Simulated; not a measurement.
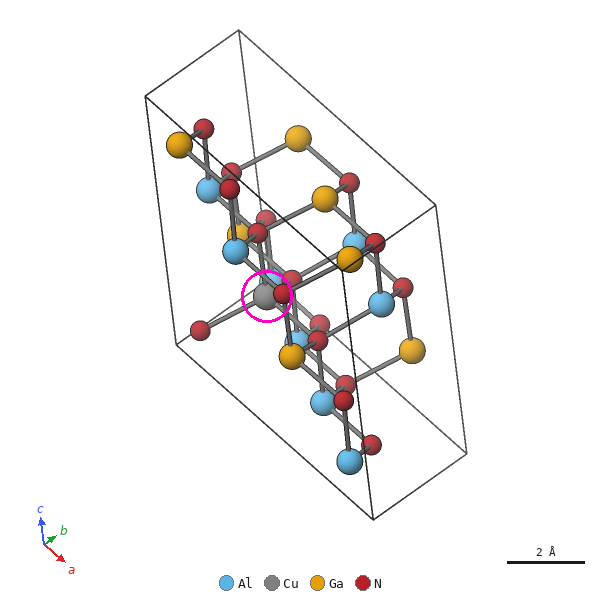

Crystal structure, ball-and-stick style, seen slightly off an axis. The supercell is drawn as a box. The host is AlGaN2, in a cell of 32 sites, and the cell carries a charge of +1. A ring marks the defect's site.

Q: Name the defect and give its surroundings.

A: Copper on a gallium site (a substitutional impurity). It is bonded to four N in a tetrahedral arrangement at about 2.0 Å.

The calculation used DFT PBE, scalar-relativistic, plane waves, PAW, with an energy cutoff of 420 eV, a 2×2×2 mesh of k-points, Gaussian smearing of 0.01 eV, collinear spins.

Q: Is there a net spin in the supercell?

A: Yes, a net moment of 3.0 μB per cell in this solution.

The atoms were relaxed in the host's cell with DFT PBE, scalar-relativistic, plane waves, PAW.

Timing: the PBE relaxation behind this (32 atoms in its input) took 49 s on 4 threads of Intel Xeon 6975P-C (Granite Rapids), with a peak memory of 1.4 GiB. The machine was shared, and the program was a development build.
